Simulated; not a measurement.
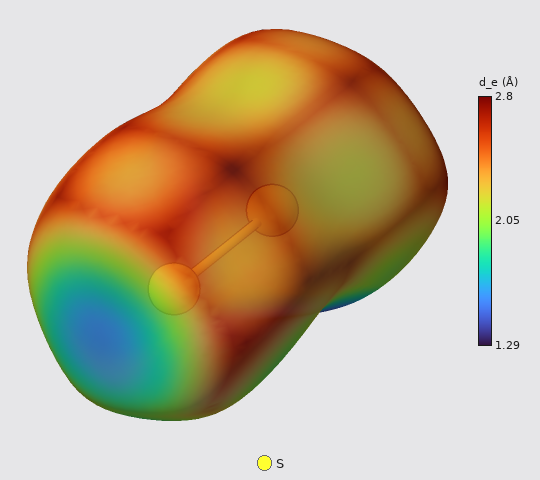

Hirshfeld surface computed for one S₂ unit (covalently bonded non-metal atoms) in ZrS$_{3}$ in space group P2_1/m, coloured by d_e.

The surface is where the fragment's share of the procrystal density (the sum of the densities of spherically averaged neutral Hartree-Fock atoms) equals one half. d_i and d_e are the distances from the surface to the nearest nucleus inside and outside. From Rb on the atoms have core potentials, so only their outer electrons count.

Source of the atomic positions: coordinates from a relaxation with DFT PBE, scalar-relativistic, plane waves, PAW.

```cif
data_structure
_symmetry_space_group_name_H-M 'P 1'
_symmetry_Int_Tables_number 1
_cell_length_a 5.1940
_cell_length_b 3.6497
_cell_length_c 9.8495
_cell_angle_alpha 90.000
_cell_angle_beta 96.210
_cell_angle_gamma 90.000
_cell_volume 185.62
loop_
_atom_site_label
_atom_site_type_symbol
_atom_site_fract_x
_atom_site_fract_y
_atom_site_fract_z
_atom_site_occupancy
Zr1 Zr 0.27911 0.75000 0.64137 1
Zr2 Zr 0.72089 0.25000 0.35863 1
S1 S 0.88896 0.75000 0.19838 1
S2 S 0.11104 0.25000 0.80162 1
S3 S 0.23966 0.25000 0.45018 1
S4 S 0.76034 0.75000 0.54982 1
S5 S 0.51217 0.25000 0.80224 1
S6 S 0.48783 0.75000 0.19776 1
```

> What is the shortest distance from the fragment to an atom outside it?

S–Zr, 2.62 Å.

> How is the surface shared among contacts (nearest atom inside ··· nearest atom outside)?

S···S 75 %, S···Zr 25 %. The surface faces 18 neighbours with more than 2 % of its area each: 16 S + 2 Zr.

> Give the size and shape of the surface.

It encloses about 45.5 Å³, has an area of about 67 Å² and a globularity of 0.91 (1 for a sphere).

The PBE cell relaxation behind this (8 atoms in its input) took 2.5 min on one thread (processor not recorded). The command was `dft run input.yaml --threads 1 --pin off --max-ram 2560MiB --backend cpu --events-out ev --progress --plain --runs-dir out`. The program was a development build.
